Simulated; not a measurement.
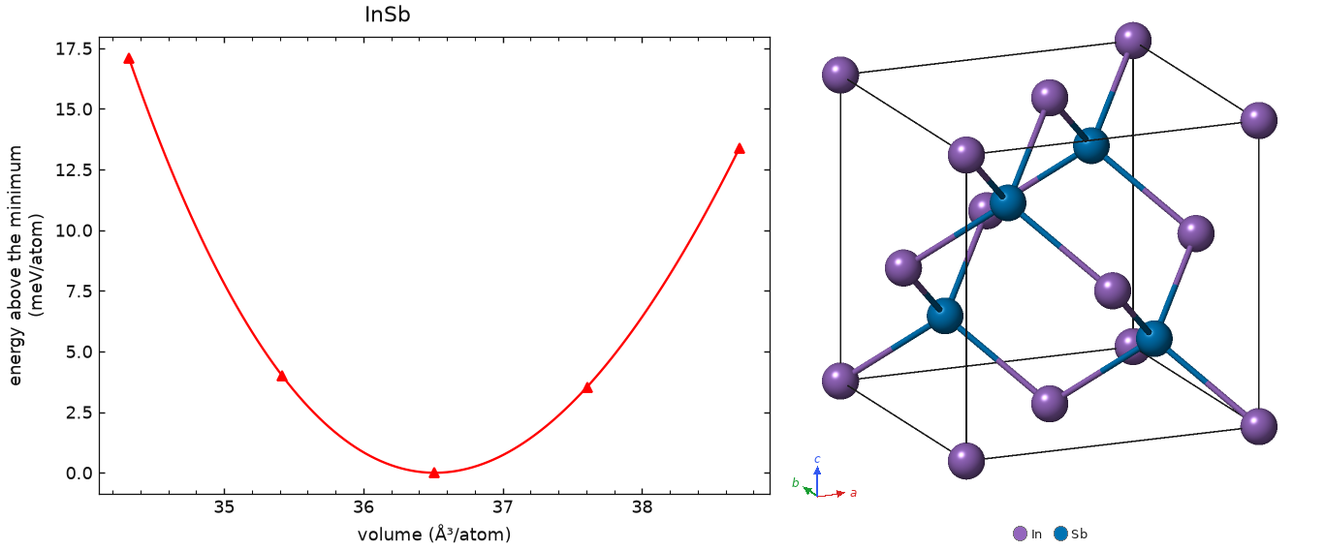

Plotted: energy above the minimum against volume for InSb, space group F-43m (No. 216). The conventional cell is drawn beside the plot.

Structure:
```cif
data_structure
_symmetry_space_group_name_H-M 'P 1'
_symmetry_Int_Tables_number 1
_cell_length_a 4.6915
_cell_length_b 4.6915
_cell_length_c 4.6915
_cell_angle_alpha 60.000
_cell_angle_beta 60.000
_cell_angle_gamma 60.000
_cell_volume 73.02
loop_
_atom_site_label
_atom_site_type_symbol
_atom_site_fract_x
_atom_site_fract_y
_atom_site_fract_z
_atom_site_occupancy
In1 In 0.00000 0.00000 0.00000 1
Sb1 Sb 0.25000 0.25000 0.25000 1
```

How it was computed, with an electronic-structure code: third-order Birch-Murnaghan fit to density functional energies at scaled volumes of the given relaxed cell, shape and atoms relaxed at each volume (as far as symmetry leaves them free); energies count from the fitted minimum; plane waves with PAW datasets, Γ-centred k mesh. Level: PBE, no spin polarisation.

- wave cutoff: 420 eV
- k mesh: 12×12×12
- occupations: Gaussian
- smearing width: 0.1 eV

From this curve and the settings, what does the calculation give for the pressure at the same points?

The pressure falls from 2.65 GPa at volume 34.319 Å³/atom to −1.85 GPa at 38.700 Å³/atom, and changes sign near 36.5 Å³/atom.

```json
{"volume (Å³/atom)": "34.319", "pressure (GPa)": "2.65"}
{"volume (Å³/atom)": "35.414", "pressure (GPa)": "1.21"}
{"volume (Å³/atom)": "36.509", "pressure (GPa)": "0.00"}
{"volume (Å³/atom)": "37.605", "pressure (GPa)": "-1.01"}
{"volume (Å³/atom)": "38.700", "pressure (GPa)": "-1.85"}
```

Note: the gap is small or closes, and spin-orbit coupling could change it.

Wall times with 2 atoms in the input, where recorded: PBE single point (4 runs), 8.9 to 11 s each; PBE cell relaxation, 53 s. They ran on one thread of Arm Neoverse V1. Launch command: `dft run input.yaml --threads 1 --pin off --max-ram 2560MiB --backend cpu --events-out ev --progress --plain --runs-dir out`. This isn't a like-for-like benchmark. The hosts were shared, so the times are rough. The program was a development build.
